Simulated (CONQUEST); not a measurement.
# Energy of TiAu along an even scaling of the cell

System: TiAu (4 atoms in the cell).
Method: Kohn-Sham DFT of a periodic cell, PBE, PseudoDojo NC PBE, no spin polarisation (CONQUEST 1.3).

The 7 runs differ only in the geometry, by an even scaling of the cell at fixed fractional positions. The structure derives from a Materials Project entry.

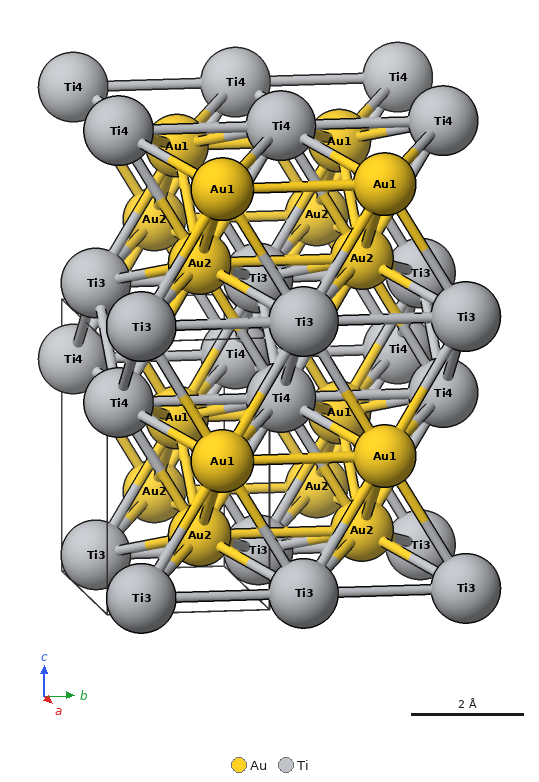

Figure 1. The structure of run 4 (ball-and-stick view of the cell of the calculation, set on other vectors, repeated 2 × 2 × 2, seen slightly off an axis; atoms are numbered from 1 in the order of the input).

### Input of run 4
```
IO.Title TiAu
IO.Coordinates coords.dat
IO.FractionalAtomicCoords T
IO.Iprint 2
IO.Iprint_init 1
General.NumberOfSpecies 2
General.PseudopotentialType hamann
AtomMove.TypeOfRun static
AtomMove.FullStress T
Grid.PointsAlongX 32
Grid.PointsAlongY 60
Grid.PointsAlongZ 60
DM.SolutionMethod diagon
Diag.MPMesh T
Diag.GammaCentred T
Diag.MPMeshX 9
Diag.MPMeshY 6
Diag.MPMeshZ 6
Diag.kT 0.00183747
minE.SCTolerance 1e-6
SC.MaxIters 100
IO.AtomChargeOutput T
%block ChemicalSpeciesLabel
1 196.970 Au
2 47.880 Ti
%endblock
```

Command:
```bash
OMP_NUM_THREADS=1 Conquest
```

Lattice vectors (Å) and fractional positions of run 4:
```
   2.955194    0.000000    0.000000
   0.000000    4.615071    0.000000
   0.000000    0.000000    4.947513
Au  0.500000  0.750000  0.324110
Au  0.500000  0.250000  0.675890
Ti  0.000000  0.750000  0.820191
Ti  0.000000  0.250000  0.179809
```

Run 2 has the same physical settings and fractional positions; its lattice vectors (Å) are:
```
   2.915254    0.000000    0.000000
   0.000000    4.552698    0.000000
   0.000000    0.000000    4.880647
```

### Results, with one run withheld

```tsv
run	volume per atom (Å³)	free energy per atom, from the lowest run given (meV)	pressure (GPa)
1	15.857	42.36	12.48
2	16.194	?	?
3	16.532	6.81	4.82
4	16.869	0.19	1.60
5	17.206	0.00	−1.29
6	17.544	5.35	−3.74
7	17.881	15.70	−6.03
```

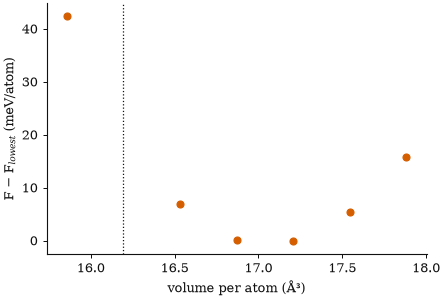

Figure 2. Free energy per atom of the runs given; the dotted line marks run 2.

Fit the runs given and predict run 2.

A cubic polynomial in V^(−2/3) (the Birch–Murnaghan form), fitted to the 6 runs given, misses them by at most 0.03 meV per atom. With x = V^(−2/3) − 0.15149 Å⁻², it reads F = −0.43696 + 800.05 x + 7.5283e+05 x² + 2.7589e+06 x³ (meV per atom). At run 2 it gives 20.56 meV per atom, and the run itself gives 20.54. The slope of the fit gives a pressure −dF/dV of 8.37 GPa there, and the run prints 8.35 GPa. The fit has its minimum at 17.050 Å³ per atom, where V d²F/dV² gives 142 GPa. Cell shape and fractional positions are held, so this is the stiffness under even scaling; the relaxed bulk modulus wasn't computed.

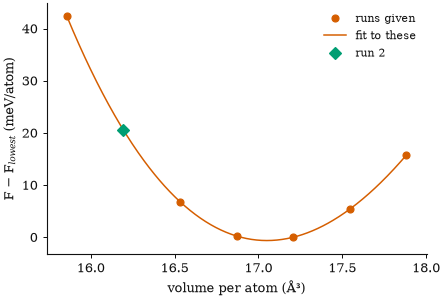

Figure 3. The fit and the withheld run.

### Some lines of the output (run 2)
```
[...]
          DFT Total Energy                 :      -415.125740911265495 Ha
          Free Energy (E-TS)               :      -415.128064674519976 Ha
          DFT Total Energy                 :      -415.125533067215599 Ha
          Free Energy (E-TS)               :      -415.127958135675840 Ha
          DFT Total Energy                 :      -415.125998416182767 Ha
          Free Energy (E-TS)               :      -415.127922976104742 Ha
          DFT Total Energy                 :      -415.126152727824888 Ha
          Free Energy (E-TS)               :      -415.127921275162237 Ha
          DFT Total Energy                 :      -415.126159288751069 Ha
          Free Energy (E-TS)               :      -415.127921456545778 Ha
          DFT Total Energy                 :      -415.126159443160702 Ha
      | Free Energy as E-TS      =      -415.127921456545778 Ha
      |* DFT total energy        =      -415.126159443160702 Ha
    force: Average pressure:      8.35440787 GPa
```

Notes: Spin–orbit coupling is left out, which matters for Au. With a small basis of atomic orbitals these values can differ much from converged plane-wave results.

Timing: 7 timed runs behind this (PBE equation of state) took 2.3 to 2.6 min of wall time each (median 2.5 min), on one thread of Intel Xeon 6975P-C (Granite Rapids). The hosts were shared, so the times are rough.
